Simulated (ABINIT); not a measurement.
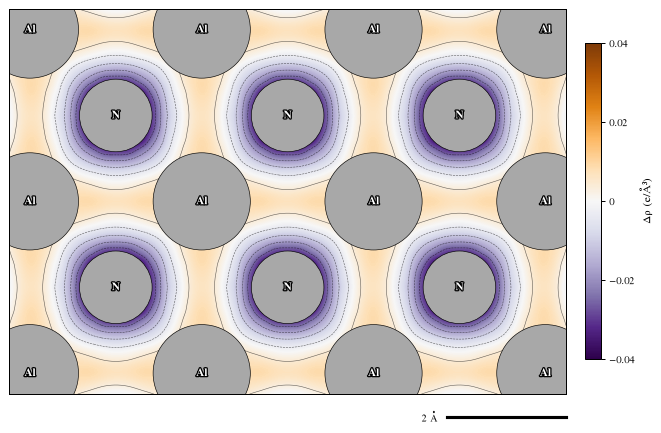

AlN. Difference of the valence pseudo-densities of two functionals at the same geometry, on the (110) plane of the calculation cell: AM05 less SCAN.

Space group Fm-3m; a cell that goes back to a database of computed crystals (as listed there, or changed since), not necessarily the ambient phase.

Both computed with ABINIT (plane waves, PAW), on the same k-point mesh. Grey discs cover the atomic cores.

```yaml
crystal:
  lattice:
    - [0.00000, 2.03452, 2.03452]
    - [2.03452, 0.00000, 2.03452]
    - [2.03452, 2.03452, 0.00000]
  atoms:
    - { symbol: Al, position: [0.50000, 0.50000, 0.50000] }
    - { symbol: N, position: [0.00000, 0.00000, 0.00000] }
```

**Where does the change of functional move the electrons?**

Against SCAN, AM05 gives more density around Al (+0.006 e/Å³ on average at 1.0 Å from the nucleus), less density around N (−0.019 e/Å³ on average at 0.8 Å from the nucleus) and a change of −0.006 e/Å³ at the midpoint of Al–N.

Wall time of the runs with 2 atoms in the input: AM05 band structure, 40 s; SCAN band structure, 2.1 min. They ran on one thread of Arm Neoverse V1. Launch command: `abinit run.abi > log 2>&1`. Each time covers all that its run computed. The hosts were shared with other jobs.
